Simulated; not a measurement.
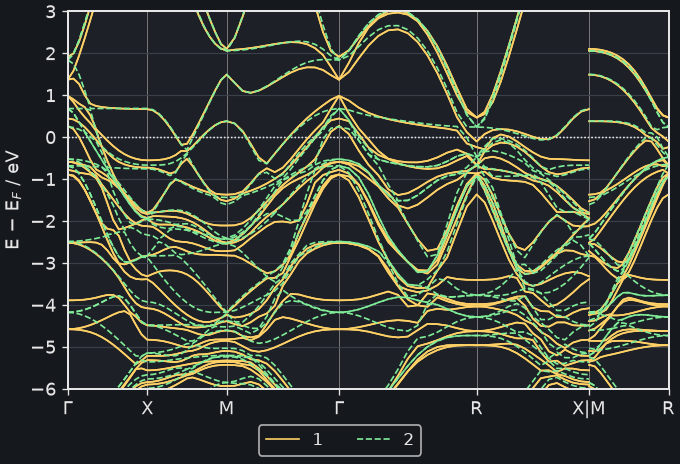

Band structures of Pt3Ag, space group Pm-3m (No. 221), 4 atoms in the cell (cubic a = 3.900 Å), by two methods on the same cell. Each is counted from its own Fermi level.

> Which curve is which? The methods: PBEsol, PBEsol+SOC.

1 is PBEsol+SOC; 2 is PBEsol. PBEsol+SOC gives a metal and PBEsol gives a metal. Spin-orbit coupling splits levels that are degenerate without it.

Settings. PBEsol+SOC: built-in PAW, spin-orbit coupling, no magnetisation, 7×7×7 k mesh, 420 eV cutoff, Fermi-Dirac smearing of 0.05 eV. PBEsol: JTH PAW, no spin polarisation, no spin-orbit coupling, 7×7×7 k mesh, 1380 eV cutoff, Fermi-Dirac smearing of 0.05 eV.

Bands are joined in order of energy. The cell is at 8 GPa in PBEsol+SOC and 9 GPa in PBEsol. The PAW data sets were made with another functional.

Wall time of the runs with 4 atoms in the input: PBEsol band structure, 17 s; PBEsol band structure with spin-orbit coupling, 68 s. They ran on 2 threads of Arm Neoverse V1. Each time covers all that its run computed. The hosts were shared, and the program was a development build.
